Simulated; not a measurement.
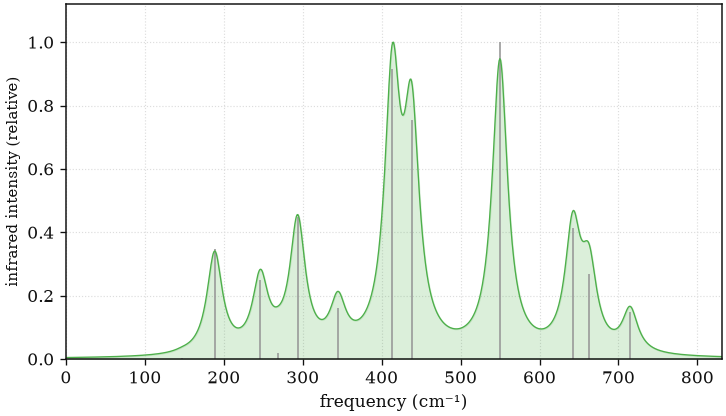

Plotted: infrared spectrum of the zone-centre phonons for Ga₂O₃, space group C2/m (No. 12). Lines are broadened by Lorentzians of 24 cm⁻¹ full width; the spectrum is scaled to its strongest line. These are zero-field (TO) frequencies; inactive modes don't show.

Starting cell:
```cif
data_structure
_symmetry_space_group_name_H-M 'P 1'
_symmetry_Int_Tables_number 1
_cell_length_a 6.3254
_cell_length_b 6.3254
_cell_length_c 5.8108
_cell_angle_alpha 103.312
_cell_angle_beta 103.312
_cell_angle_gamma 27.878
_cell_volume 105.61
loop_
_atom_site_label
_atom_site_type_symbol
_atom_site_fract_x
_atom_site_fract_y
_atom_site_fract_z
_atom_site_occupancy
Ga1 Ga 0.34123 0.34123 0.68556 1
Ga2 Ga 0.65877 0.65877 0.31444 1
Ga3 Ga 0.90954 0.90954 0.20477 1
Ga4 Ga 0.09046 0.09046 0.79523 1
O1 O 0.50371 0.50371 0.74399 1
O2 O 0.49629 0.49629 0.25601 1
O3 O 0.82675 0.82675 0.43721 1
O4 O 0.17325 0.17325 0.56279 1
O5 O 0.16523 0.16523 0.10950 1
O6 O 0.83477 0.83477 0.89050 1
```

Calculation: perturbation theory at the zone centre of a relaxed insulator, optical modes (intensities summed over a level), dielectric tensors and Born charges, a negative frequency is imaginary, spin-unpolarised plane waves. Level: PBEsol.

```tsv
setting	value
periodic directions	3
potentials	PAW
wave cutoff	420 eV
k mesh	6×6×4
```

Which are the strongest infrared lines?

The strongest infrared line is at 549.8 cm⁻¹, followed by 413.6 (91 % of it), 437.8 (75 % of it) and 293.5 (45 % of it).

Keep in mind: response not fully shown to be converged on the k mesh.

Run time: the PBEsol phonon run behind this needed 7.8 min (wall time) on 4 threads of AMD EPYC 7R43 (Zen 3), with a peak memory of 2.6 GiB. Command: `dft run input.yaml --threads 4 --pin off --max-ram 6451MiB --backend cpu --events-out ev --progress --plain --runs-dir out`. The host was shared, and the program was a development build.
